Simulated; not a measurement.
Run report: Ti2Al6F, single-point calculation

Ti2Al6F (slab, 9 atoms in the cell), computed with DFT PBE, scalar-relativistic, plane waves, PAW, no spin polarisation.

The structure derives from an entry of the Crystallography Open Database. It belongs to a series of runs on one base structure; here: F lifted by +0.30 A from its best place. Figures and captions count atoms from 1; the log counts them from 0 in places.

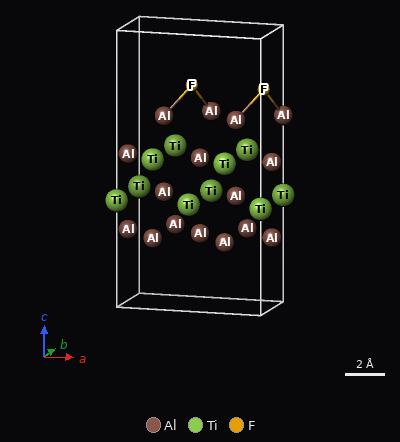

*The structure (ball-and-stick view of the 2 × 1 repeat of the cell, with the vacuum cut short, seen slightly off an axis).*

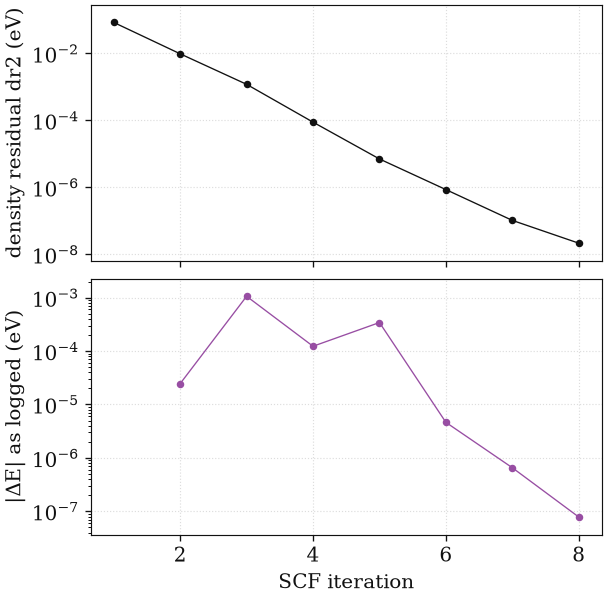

*Convergence of the self-consistent field: density residual dr2 and size of the energy change against the SCF iteration.*

The residual falls at every step.

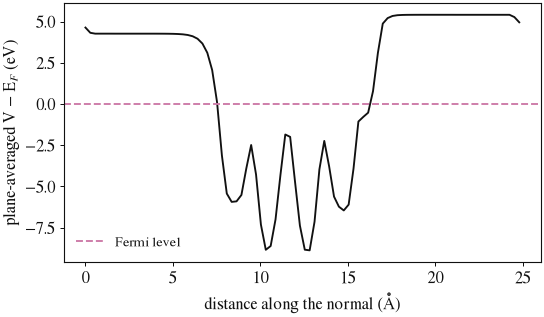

*Plane average of the electrostatic potential energy of an electron across the cell, from the Fermi level.*

The vacuum level lies 5.41 eV above the Fermi level on the upper side and 4.26 eV on the lower.

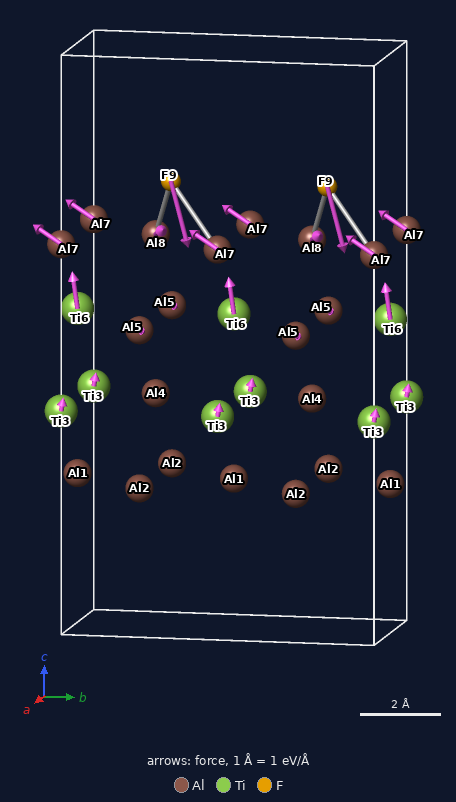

*Forces on the atoms as pink arrows (ball-and-stick view of the 1 × 2 repeat of the cell, with the vacuum cut short, seen slightly off an axis; bonded neighbours outside the cell are drawn too; atoms are numbered from 1 in the order of the input); the smallest are left out.*

The largest act on F9 (1.83 eV/Å); Al7 (0.97 eV/Å); Ti6 (0.96 eV/Å); Al8 (0.90 eV/Å). The geometry is not a stationary point of this energy.

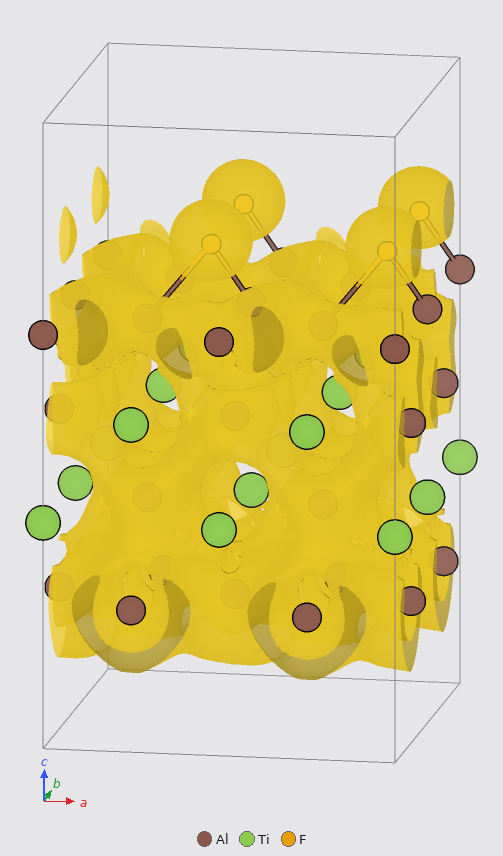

*Isosurface of the electron localisation function at 0.6 (yellow), seen slightly off an axis. Only the valence region is drawn (cores and ρ < 0.01 e/Å³ removed). Sticks mark near contacts.*

Counts are for one cell; the picture repeats the cell along the surface. Along the contacts the grid gives the following. Al–F (2.16 Å): the ELF is about 0.50 at the midpoint. Ti–Al (2.73 Å): the ELF is about 0.40 at the midpoint (no localised pair between them). The plotted fields are those of the smooth pseudo-waves, so they aren't physical inside the PAW spheres.

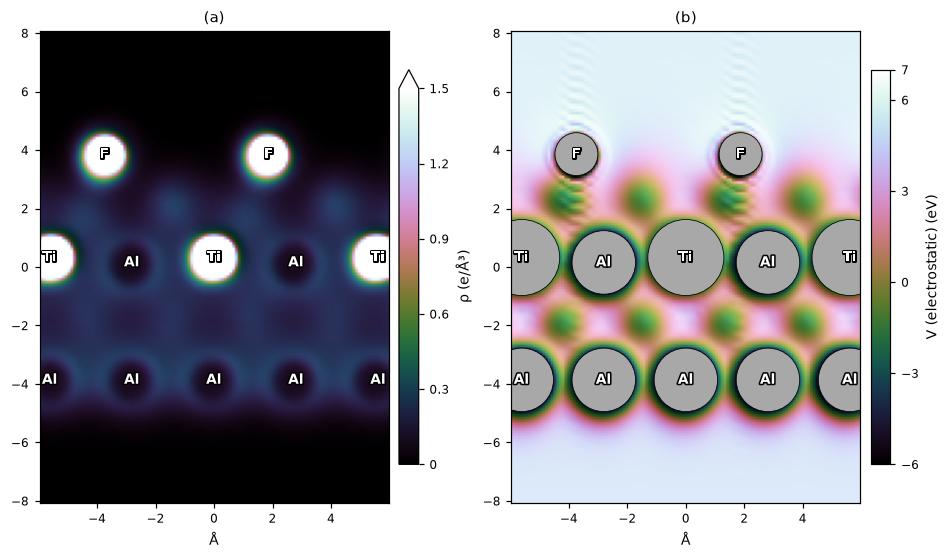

*(a) valence charge density (pseudo); (b) electrostatic potential energy of an electron on the (110) plane of the calculation cell, a cut from vacuum to vacuum. Grey discs, where drawn, cover atomic cores.*

Atoms in the plane: Al, Ti and F. Ti–Al (2.81 Å): ρ is about 0.2 e/Å³ halfway. The density dies away to nearly zero in the vacuum.

These pictures come from the run below.

## Input file
```yaml
crystal:
  lattice:
    - [3.9332707214, 0.0, 0.0]
    - [0.0, 4.0077470584, 0.0]
    - [0.0, 0.0, 25.0747359971]
  atoms:
    - { symbol: Al, position: [0.5, 0.0, 0.3389866199] }
    - { symbol: Al, position: [0.0, 0.5, 0.3389866199] }
    - { symbol: Ti, position: [0.0, 0.0, 0.4145827907] }
    - { symbol: Al, position: [0.5, 0.5, 0.4227658128] }
    - { symbol: Al, position: [0.0, 0.5, 0.4992135403] }
    - { symbol: Ti, position: [0.5, 0.0, 0.5058779293] }
    - { symbol: Al, position: [0.0, 0.0, 0.5836527764] }
    - { symbol: Al, position: [0.5, 0.5, 0.5838239292] }
    - { symbol: F, position: [0.8333333333, 0.6666666667, 0.6468956768] }
basis:
  ecutwfc: 420
kpoints:
  mp_grid: { grid: [7, 7, 1] }
hamiltonian:
  xc: pbe
scf:
  occupations: { method: gaussian, width: 0.1 }
output:
  forces: true
  stress: true
  eigenvalues: true
  write_density: true
  write_potential: true
  elf: true
  volumetric_format: npy
efield:
  axis: 3
  dipole_correction: true
  ramp_width: 0.04
```

Run as:
```bash
dft run input.yaml --threads 1 --pin off --max-ram 2560MiB --backend cpu --events-out ev --progress --plain --runs-dir out
```

## What the program printed
```
Engine: dft, x86_64-unknown-linux-gnu
Pseudopotentials: kind: paw
Pseudopotential: Al, paw, valence charge 3, recommended cutoff 420 eV (normal), Al.paw
Pseudopotential: Ti, paw, valence charge 12, recommended cutoff 420 eV (normal), Ti.paw
Pseudopotential: F, paw, valence charge 7, recommended cutoff 420 eV (normal), F.paw
Functional definition: PBE
  parameter kappa = 0.804
  parameter beta = 0.06672455060314922
  exchange = pbe_x(kappa = kappa, mu = beta*pi^2/3)
  correlation = pbe_c(beta = beta)
Crystal: 9 atoms, lattice volume = 395.267 Å³
Basis set: ecut = 420 eV, 7743 PW (Γ), exchange–correlation on 54×54×360 points (8 copies of the dense FFT grid, shifted against one another)
Bands: 34, of which v1, the nominal top of the filled ones, is band 25 counted from 1 (24 counted from 0)
Symmetry: 1 space group operations
Space group: P1 (ITA 1), of the structure as read, at distance tolerance 7.3e-5 Å
k-points: 25 of 49 (time reversal used)
Non-local potential: Al, projectors of the file, l = 0: 2, l = 1: 2, l = 2: 1
Non-local potential: Ti, projectors of the file, l = 0: 3, l = 1: 2, l = 2: 3, l = 3: 1
Non-local potential: F, projectors of the file, l = 0: 2, l = 1: 2, l = 2: 1
PAW form: soft (Blöchl's): semilocal exchange-correlation on the pseudo side does not see the compensation charge
PAW one-centre angular grid: Al, 110 points (default); XC on 64 Gauss nodes
PAW one-centre angular grid: Ti, 590 points (default); XC on 64 Gauss nodes
PAW one-centre angular grid: F, 110 points (default); XC on 64 Gauss nodes
Initial density: superposition of atomic densities (neutral atoms: chi_scale 0, normalization atom), corrected by the library's trained network
Initial wavefunctions: pseudopotential atomic-orbital guess
Functional: x = pbe(κ = 0.804, μ = 0.2195149727645171), c = pbe(β = 0.06672455060314922)
SCF iter   1: F=—  HF=-9033.785625 eV  |F-HF|=—  |Δ(HF+E_count)|=         —  Δρ=2.74e-3  dr2=8.39e-2  ethr=1.77e-3  p=-0.105 e·Å  D=-4.83e-2 V/Å  ΔV_dip=1.21 eV  dr2_dipole=1.01e-2  V_vac-E_F(+/−)=5.46/4.25 eV  ⟨swp⟩=10.2  Hψ=4935  notcnv=0
efield: sawtooth ramp at fractional position 0.9729 (placed from the atoms, in the widest stretch of the axis that holds none; the zero of the levels goes with the place), width 0.0400; the density the first Hamiltonian is built on has a dipole p = -0.105 e·Å; the dipole correction subtracts the counter field D = -4.83e-2 V/Å, which shifts the + side's vacuum level by +1.21 eV against the − side's; the planar-averaged density in the ramp window peaks in size at 8.5e-6 e/Å³
preconditioner: auto → LDOS  [metal: Δε(μ)=0.014 eV  Ē_g=5.258 eV  σ=0.100 eV  W_gap=0.08  n_scr=50 (ndim 8)  ℏωp=10.4 eV  f_vac=0.563  D(μ)=4.61/eV (n_scr^D=10)  β→1.0]
SCF iter   2: F=—  HF=-9033.785650 eV  |F-HF|=—  |Δ(HF+E_count)|=   2.46e-5  Δρ=1.20e-3  dr2=9.70e-3  ethr=1.71e-4  p=-0.100 e·Å  D=-4.59e-2 V/Å  ΔV_dip=1.15 eV  dr2_dipole=1.87e-6  V_vac-E_F(+/−)=5.40/4.24 eV  ⟨swp⟩=2.2  Hψ=1598  notcnv=0  defer=42
SCF iter   3: F=—  HF=-9033.784594 eV  |F-HF|=—  |Δ(HF+E_count)|=   1.06e-3  Δρ=4.07e-4  dr2=1.19e-3  ethr=1.98e-5  p=-0.101 e·Å  D=-4.60e-2 V/Å  ΔV_dip=1.15 eV  dr2_dipole=7.11e-6  V_vac-E_F(+/−)=5.42/4.27 eV  ⟨swp⟩=2.5  Hψ=1492  notcnv=0  defer=42
SCF iter   4: F=—  HF=-9033.784470 eV  |F-HF|=—  |Δ(HF+E_count)|=   1.23e-4  Δρ=1.07e-4  dr2=8.84e-5  ethr=2.43e-6  p=-0.100 e·Å  D=-4.59e-2 V/Å  ΔV_dip=1.15 eV  dr2_dipole=7.25e-6  V_vac-E_F(+/−)=5.41/4.26 eV  ⟨swp⟩=2.6  Hψ=1428  notcnv=0  defer=42
SCF iter   5: F=—  HF=-9033.784813 eV  |F-HF|=—  |Δ(HF+E_count)|=   3.42e-4  Δρ=3.41e-5  dr2=7.03e-6  ethr=1.80e-7  p=-0.100 e·Å  D=-4.57e-2 V/Å  ΔV_dip=1.15 eV  dr2_dipole=6.49e-7  V_vac-E_F(+/−)=5.41/4.26 eV  ⟨swp⟩=2.7  Hψ=1396  notcnv=0  defer=42
SCF iter   6: F=—  HF=-9033.784817 eV  |F-HF|=—  |Δ(HF+E_count)|=   4.63e-6  Δρ=1.24e-5  dr2=8.56e-7  ethr=1.43e-8  p=-0.100 e·Å  D=-4.56e-2 V/Å  ΔV_dip=1.14 eV  dr2_dipole=6.77e-9  V_vac-E_F(+/−)=5.41/4.26 eV  ⟨swp⟩=2.1  Hψ=1304  notcnv=0  defer=41
SCF iter   7: F=—  HF=-9033.784818 eV  |F-HF|=—  |Δ(HF+E_count)|=   6.55e-7  Δρ=3.88e-6  dr2=1.03e-7  ethr=1.75e-9  p=-0.100 e·Å  D=-4.56e-2 V/Å  ΔV_dip=1.14 eV  dr2_dipole=1.63e-9  V_vac-E_F(+/−)=5.41/4.26 eV  ⟨swp⟩=2.2  Hψ=1387  notcnv=0  defer=39
SCF iter   8: F=-9033.784818 eV  HF=-9033.784818 eV  |F-HF|=1.20e-8  |Δ(HF+E_count)|=   7.83e-8  Δρ=1.57e-6  dr2=2.15e-8  ethr=2.04e-10  p=-0.100 e·Å  D=-4.56e-2 V/Å  ΔV_dip=1.14 eV  dr2_dipole=2.53e-9  V_vac-E_F(+/−)=5.41/4.26 eV  ⟨swp⟩=19.6  Hψ=6710  notcnv=0
SCF 1 converged in 8 iterations: F = -9033.784818 eV  dr2 = 2.15e-8
  greatest PAW one-centre occupation: 0.999 electrons in one spin orbital (limit 2), on the Ti atom at site 2 (counted from 0), in its partial waves of l = 0
WARN: The output density's exchange-correlation potential varies sharply where the density is thin. Do not read a vacuum level from v_tot or v_xc, or from such a field of the output density. On a cell that repeats whose density bears no net charge and no dipole along the vacuum's axis use v_es (v_loc + v_h of the components); under efield.dipole_correction with no amplitude use v_es + v_field, which holds any external_charges[].barrier, or the levels of the report's work_function block, which leave it out; under a non-zero efield.amplitude the vacuum is tilted and has no level; on a cell that repeats and bears such a dipole with no correction it is tilted too, and efield.dipole_correction with no amplitude gives each side of its ramp a level where efield: is served; in a cell that repeats whose density bears a net charge (total_charge, or a fill off its count) it is curved and has none; of a slab under crystal.periodic whose density bears no net charge use v_es, which has a level on each side, short of where the two are joined; of another it falls or rises all the way out and has none; of a slab beside external_charges read slab_vacuum_level instead, which it has where they leave it neutral. The grid or the basis barely resolves most such structure, and the values can differ between equally converged runs; as a rule a tighter scf.convergence.dr2_threshold does not remove it. Where the density itself ripples (under the LDA too) a higher basis.ecutwfc lessens it. The files hold the spikes' plane waves up to the density's cutoff. Files: v_tot_of_output_density and the like, and their columns of v_z.tsv (output.write_potential); v_xc_of_output_density and the like, and their columns of v_comp_z.tsv (output.write_potential_components). Measured: with its Gaussian average of σ = 0.25 Å subtracted twice, the exchange-correlation potential is over 0.1 eV at 1 of the grid points where the equally averaged density (valence and model cores) is under 1e-3 e/Å³, and 0.142 eV at the most among them, at an averaged density of 2.5e-7 e/Å³. See output.write_potential in the manual, Limitations
SCF converged after 8 iterations
Free energy (F): -9033.784818 eV
Harris-Foulkes:  -9033.784818 eV  (|F-HF|=1.20e-8)
Internal energy: -9033.760561 eV  (E = F + TS)
E sigma→0 (E₀):  -9033.772689 eV
Entropy (-TS):   -0.024258 eV (-2.695 meV/atom)
Fermi energy:    0.167006 eV
Dipole field:    D = -0.045609 V/Å  (p = -0.099628 e·Å, saw-weighted, corrected)
Work function:   Φ+ = 5.4071 eV   Φ− = 4.2634 eV
Levels:          The Fermi level and band energies are counted from a zero that moves with the ramp; work functions are not
--- Per-component energies (eV) ---
  E_band       = -777.919057
  E_kinetic    = 881.349918
  E_local      = -28567.840414  (includes V_loc(G=0)·N_el)
  E_nonlocal   = 152.568964
  E_hartree    = 13850.777263
  E_xc         = -509.729541
  E_vxc        = -515.295607  (∫ρ·V_xc dr)
  E_paw        = -5099.819301  (= ΣΔE_a)
  E_vpaw       = -429.954172  (= ΣTr[D̂ρ^β])
  E_aug_tail   = 0.002274  (compensation charges beyond the density's cutoff)
  E_efield     = 0.002272  (sawtooth field / dipole correction)
  E_vefield    = -0.313420  (∫n·V_field dr)
  E_ewald      = 10258.928005
  E_smearing   = -0.024258  (= −TS)
  E_closure    = 0.000000  (closes the sum)
  Σ components = -9033.784818   (vs F -9033.784818, Δ=0.00e0)
--- Forces (eV/Å), atoms counted from 1 ---
  atom   1  Al    -0.03823809     0.02151221    -0.07931211
  atom   2  Al     0.05803940    -0.02728206    -0.04039856
  atom   3  Ti    -0.01127807     0.05516164     0.34976761
  atom   4  Al    -0.00390460     0.03181138    -0.02315953
  atom   5  Al    -0.12442232     0.12178478    -0.08001465
  atom   6  Ti     0.06231775    -0.12530708     0.95423127
  atom   7  Al    -0.35291972    -0.80591120     0.41196126
  atom   8  Al     0.78059145     0.35956005     0.25633820
  atom   9  F     -0.37018948     0.36866345    -1.74937058
  max |Σ_I F_I| component: 4.29e-5 eV/Å
--- Stress (GPa, compression-positive) ---
       -1.126375      -0.488708      -0.202539
       -0.488708      -1.175288       0.099680
       -0.202540       0.099680      -2.075151
  P = ⅓ Tr σ = -1.4589 GPa (-14.589 kbar)
--- Band table (eV; the first three rows and the last of 25) ---
  k-point 0: bands = ["-56.6281", "-56.5480", "-32.9573", "-32.9545", "-32.8891", "-32.8781", "-32.7892", "-32.7654", "-23.4651", "-9.1975", "-8.4716", "-6.4657", "-5.3925", "-5.0681", "-4.5876", "-3.5994", "-1.7794", "-1.7174", "-1.1366", "-0.9748", "-0.8934", "-0.7285", "-0.5204", "-0.4197", "-0.2388", "0.4113", "0.4786", "1.0203", "1.2229", "2.6294", "2.6585", "2.9630", "3.1435", "3.2429"]
  k-point 1: bands = ["-56.6279", "-56.5479", "-32.9593", "-32.9550", "-32.8905", "-32.8797", "-32.7890", "-32.7651", "-23.4628", "-9.0114", "-8.3006", "-6.3597", "-5.4809", "-5.0439", "-4.6107", "-3.4619", "-2.6709", "-2.3864", "-1.5683", "-0.9779", "-0.8038", "-0.5747", "-0.5614", "-0.2883", "-0.1465", "0.5768", "0.9745", "1.0747", "1.1892", "2.0084", "2.5394", "2.9989", "3.2546", "3.6219"]
  k-point 2: bands = ["-56.6277", "-56.5477", "-32.9652", "-32.9547", "-32.8949", "-32.8819", "-32.7886", "-32.7647", "-23.4575", "-8.4737", "-7.8002", "-6.1170", "-5.7691", "-5.0178", "-4.6416", "-4.1216", "-3.7555", "-2.8736", "-2.1381", "-1.2112", "-0.7832", "-0.4650", "-0.3907", "0.1004", "0.2588", "0.7881", "0.8771", "1.2414", "1.5221", "1.7986", "2.0139", "2.3385", "3.3571", "3.6198"]
  k-point 24: bands = ["-56.6252", "-56.5492", "-32.9802", "-32.9546", "-32.8957", "-32.8867", "-32.7872", "-32.7631", "-23.4487", "-7.3904", "-6.8165", "-6.3841", "-5.6449", "-5.3914", "-4.9672", "-4.6349", "-3.9908", "-3.1793", "-1.9999", "-1.6265", "-1.4357", "-1.2256", "-0.4824", "-0.2276", "0.1756", "0.4228", "1.2316", "1.3408", "1.5806", "1.6837", "1.8830", "2.1512", "2.6966", "3.2293"]
```

## Summary

- outcome: converged
- electrons treated: 49
- free energy: −9033.7848 eV
- work function, top face: 5.41 eV
- work function, bottom face: 4.26 eV
- Fermi energy: 0.167 eV
- gap on the k-point mesh: none (metallic)
- work function (upper face): 5.41 eV
- largest force (length of the vector): 1.826 eV/Å
- hardware: 1 thread of Intel Xeon (Sapphire Rapids), 176 GiB of memory available, shared host
- wall time: 42 s
- peak memory: 0.66 GiB

## Remarks

The program warns: the exchange-correlation potential is rough where the density is thin. The cell holds an odd number of electrons but the run has no spin polarisation.
